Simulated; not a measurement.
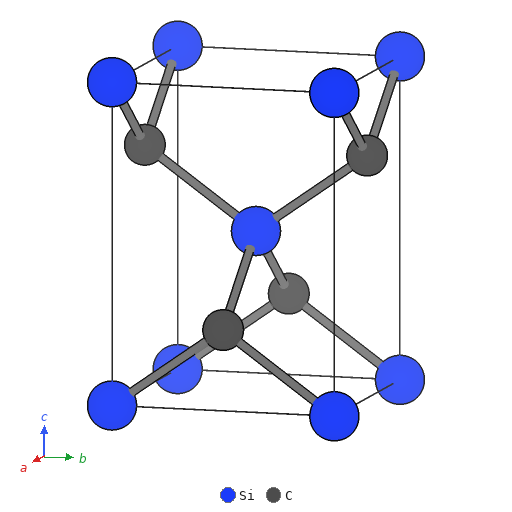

System: SiC, space group F-43m (No. 216). The picture shows the cell.

The given structure:
```
CELL_PARAMETERS angstrom
0.00000 -2.18986 -2.18986
0.00000 2.18986 -2.18986
4.37973 0.00000 0.00000
ATOMIC_POSITIONS crystal
Si 0.50000 0.50000 0.50000
Si 0.00000 0.00000 0.00000
C 0.00000 0.50000 0.25000
C 0.50000 0.00000 0.75000
```

Displacement pattern for amplitude 1 (x, y, z for each atom, in the order of the cell):
```csv
atom,x,y,z
Si1,0.00,-1.00,0.00
Si2,0.00,1.00,0.00
C3,0.00,0.00,-0.66
C4,0.00,0.00,0.66
```

Computed with an electronic-structure code: a normal mode of the cell frozen into a crystal at growing amplitude, by plane-wave density functional theory with PAW datasets, free energies less that of the undisturbed cell, pressure positive in compression; scalar-relativistic. Level: PBE, no spin polarisation.

wave cutoff 420 eV; k mesh 10×10×6; occupations Gaussian; smearing width 0.05 eV; k shift (0, 0, 0) (mesh steps); start relaxed.

The points at mode amplitude −0.225, −0.075, 0.15 and 0.3 follow from computed ones by symmetry.

Predict the energy change, force along the mode, pressure and gap on the k mesh against mode amplitude. The mode amplitude takes the values −0.3000, −0.2250, −0.1500, −0.0750, 0.0000, 0.0375, 0.0750, 0.1125, 0.1500, 0.1875, 0.2250, 0.2625, 0.3000 Å.

The energy rises on both sides of the starting structure, which is therefore the lowest of these points. The energy change is 1376.7 meV/cell at mode amplitude −0.3000 Å and 1376.7 meV/cell at 0.3000 Å; the lowest computed point is at mode amplitude 0.0000 Å (0.0 meV/cell). The force along the mode falls from 8.8 eV/Å at mode amplitude −0.3000 Å to −8.8 eV/Å at 0.3000 Å, and changes sign near 0.000 Å. The pressure goes from −1.649 GPa at mode amplitude −0.3000 Å to −1.649 GPa at 0.3000 Å, not monotonically, with a high of 0.002 GPa at 0.0000 Å.

| mode amplitude, largest move (Å) | energy change (meV/cell) | force along the mode (eV/Å) | pressure (GPa) | gap on the k mesh (eV) |
| --- | --- | --- | --- | --- |
| −0.3000 | 1376.7 | 8.8 | −1.649 | 0.626 |
| −0.2250 | 787.7 | 6.9 | −1.034 | 0.944 |
| −0.1500 | 354.2 | 4.7 | −0.495 | 1.179 |
| −0.0750 | 89.1 | 2.4 | −0.128 | 1.324 |
| 0.0000 | 0.0 | 0.0 | 0.002 | 1.373 |
| 0.0375 | 22.3 | −1.2 | −0.031 | 1.361 |
| 0.0750 | 89.1 | −2.4 | −0.128 | 1.324 |
| 0.1125 | 200.0 | −3.5 | −0.285 | 1.263 |
| 0.1500 | 354.2 | −4.7 | −0.495 | 1.179 |
| 0.1875 | 550.6 | −5.8 | −0.749 | 1.072 |
| 0.2250 | 787.7 | −6.9 | −1.034 | 0.944 |
| 0.2625 | 1063.9 | −7.9 | −1.339 | 0.794 |
| 0.3000 | 1376.7 | −8.8 | −1.649 | 0.626 |

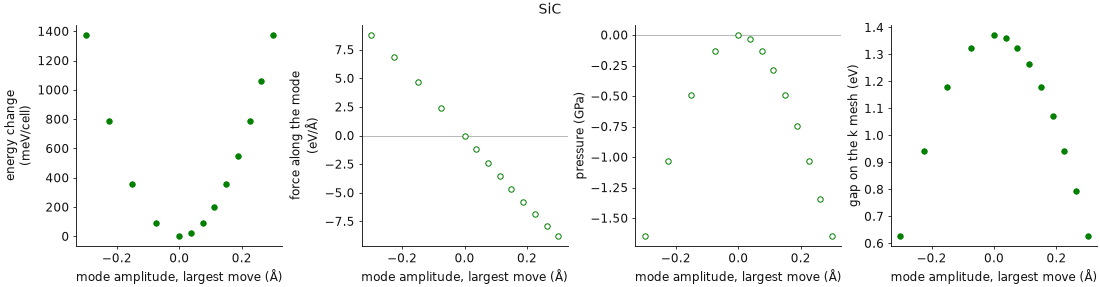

Cost: 9 of the runs behind this (PBE single point; inputs of 4 atoms) took 7.4 to 13 s of wall time each (median 11 s), on 2 threads of Intel Xeon at 2.5 GHz (Skylake/Cascade Lake). Launch command: `dft run input.yaml --threads 2 --pin off --max-ram 5120MiB --backend cpu --events-out ev --progress --plain --runs-dir out`. The hosts were shared with other jobs. The program was a development build.
